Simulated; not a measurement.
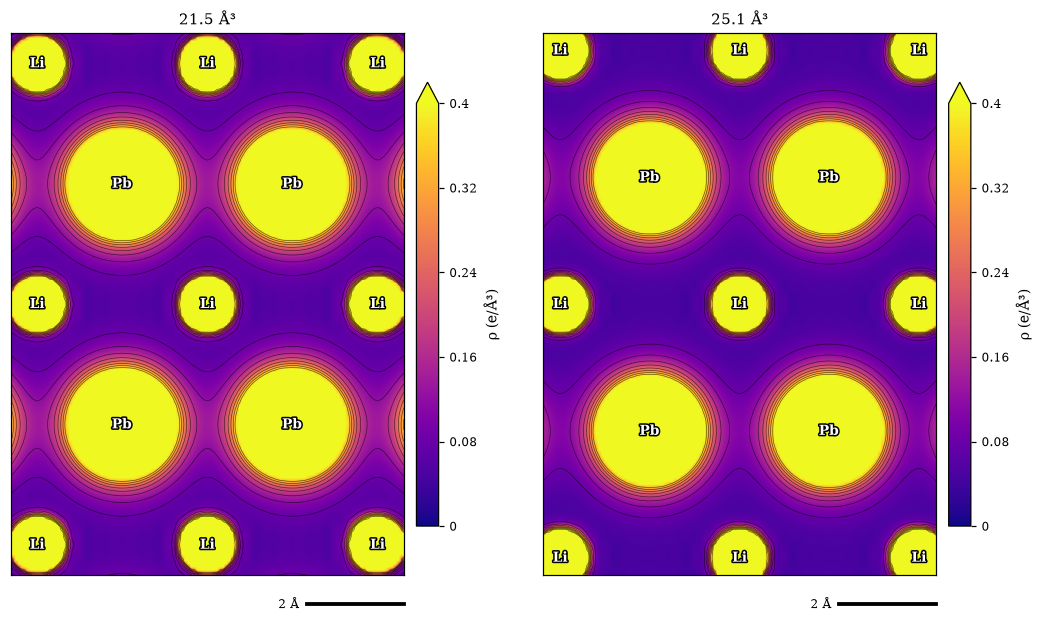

LiPb. The valence electron density of cells scaled evenly to different volumes (given per atom above each panel), on the (011̄) plane of each (indices in the axes of the cell below), at one length scale and on one colour scale.

Computed without spin polarisation.

The calculation used an electronic-structure code, DFT PBE, scalar-relativistic, plane waves, PAW.

The largest cell:

```
Li Pb
1.0
     3.69158    0.00000    0.00000
     0.00000    3.69158    0.00000
     0.00000    0.00000    3.69158
Li Pb
1 1
Cartesian
  1.8458 1.8458 1.8458
  0.0000 0.0000 0.0000
```

| volume (Å³/atom) | Li–Pb contact in the plane (Å) | ρ at its midpoint (e/Å³) | pressure (GPa) | 
| --- | --- | --- | --- |
| 21.50 | 3.034 | 0.144 | 2.2 | 
| 22.87 | 3.097 | ? | ? | 
| 25.15 | 3.197 | 0.112 | −2.5 | 

### Estimate the missing row, and compare with the calculation.

Over the known rows ln ρ falls by 1.54 per Å of Li–Pb distance (the line through the two), which gives 0.131 e/Å³ at 3.097 Å; the calculation gives 0.130 e/Å³. For the pressure, a straight line in volume between the neighbouring rows gives 0.4 GPa; the calculation gives 0.0, lower because pressure rises ever faster on compression.

Wall-clock times with 2 atoms in the input: PBE cell relaxation, 3.5 s on 2 threads of Intel Xeon 6975P-C (Granite Rapids); PBE single point (2 runs), 3.6 to 6.3 s each on one thread of Intel Xeon Platinum 8259CL (Skylake/Cascade Lake). This isn't a like-for-like benchmark. The hosts were shared, and the program was a development build.
